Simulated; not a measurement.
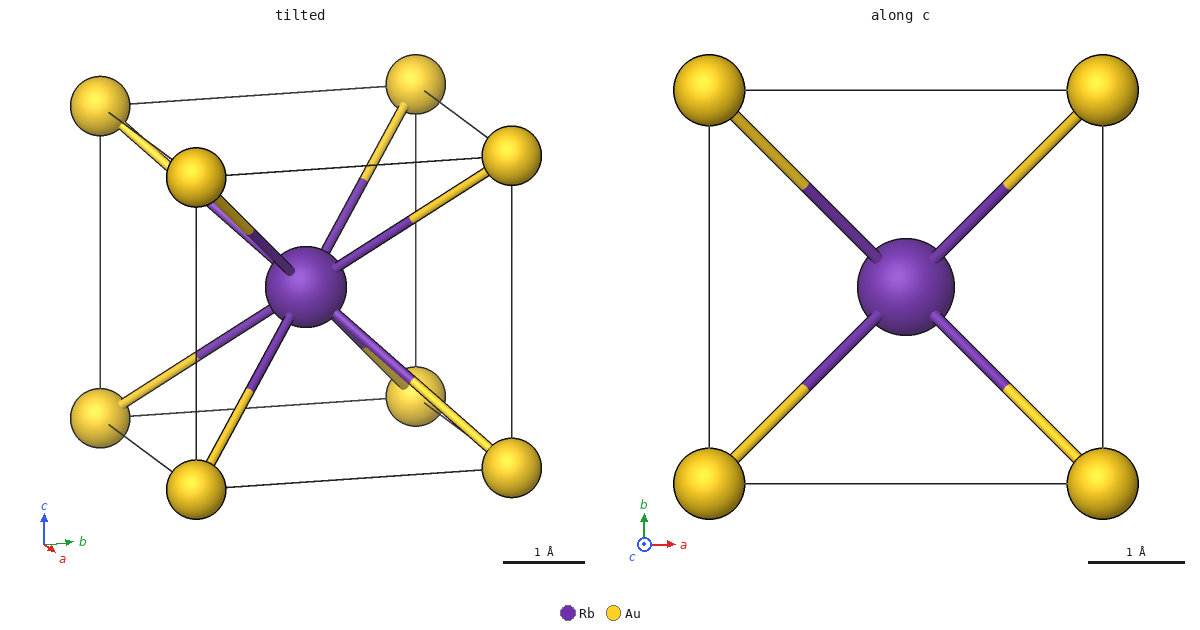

A ball-and-stick rendering, viewed slightly off an axis and along the c axis. The conventional unit cell is outlined; an atom on or near a face, edge or corner is repeated at each equivalent position.

RbAu, space group P4/mmm (No. 123), a = 4.100 Å, b = 4.100 Å, c = 3.983 Å, α = 90.00°, β = 90.00°, γ = 90.00°. Provenance: a structure listed in the Materials Project. The cell was then strained or its atoms displaced on purpose. It went into a calculation with the program.

This one geometry was computed with an electronic-structure code (DFT, plane waves, PAW) at three levels of theory: PBE, HSE06 and r2SCAN. It was relaxed with r2SCAN and then strained.

**How does the band gap change with the level of theory?**

PBE: a gap of 0.12 eV, indirect; HSE06: a gap of 0.22 eV, indirect; r2SCAN: a gap of 0.43 eV, indirect.

**Collect the results in a table.**

| level | cutoff (eV) | k-mesh of the run's cell | gap (eV) | pressure (GPa) |
| --- | --- | --- | --- | --- |
| PBE | 420 | 6×6×6 | 0.12 | 1.5 |
| HSE06 | 420 | 4×4×4 | 0.22 | 1.8 |
| r2SCAN | 500 | 6×6×6 | 0.43 | 0.5 |

Gaps are taken on the k-mesh or band path of each run.

Wall-clock times with 2 atoms in the input: PBE single point, 0.85 s; r2SCAN single point, 1.9 s; HSE06 single point, 14 s. They ran on 4 threads of Arm Neoverse V2. The times give a sense of scale, and aren't a controlled comparison. The hosts were shared, and the program was a development build.
